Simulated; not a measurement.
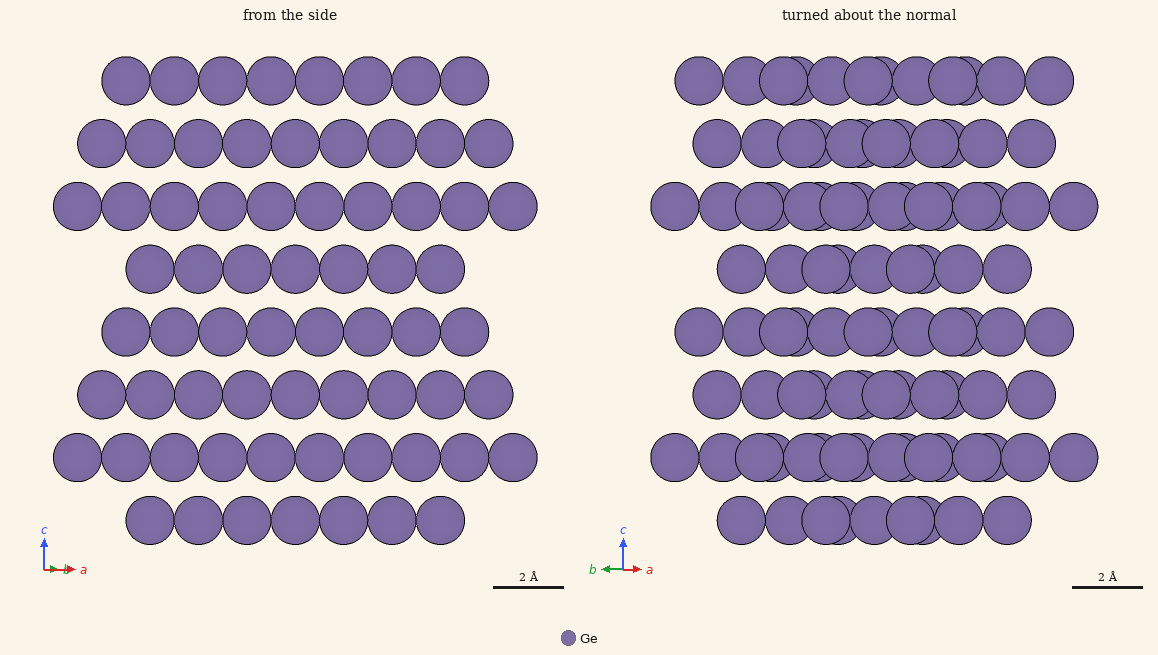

A spheres-only picture of a periodic slab, seen from the side and turned about the normal. The surface normal points up in side views; the vacuum is left out. 3×3 cells are drawn in the plane, with atoms at the edges repeated.

The cell holds 8 Ge.

Q: How far apart are the outermost atoms along the normal?

A: About 13 Å from the lowest to the highest atom.

Q: What is the stacking of atomic planes, top to bottom?

A: Eight planes: Ge / Ge / Ge / Ge / Ge / Ge / Ge / Ge.

The model was built from a structure listed in the Materials Project. The crystal was then opened or pressed together across a cut. The program was used for an electronic-structure calculation on it.

Timing: the PBEsol single point behind this (8 atoms in its input) took 80 s on 2 threads of AMD EPYC 9R45 (Zen 5), with a peak memory of 4 GiB. The host was shared with other jobs. The program was a development build.
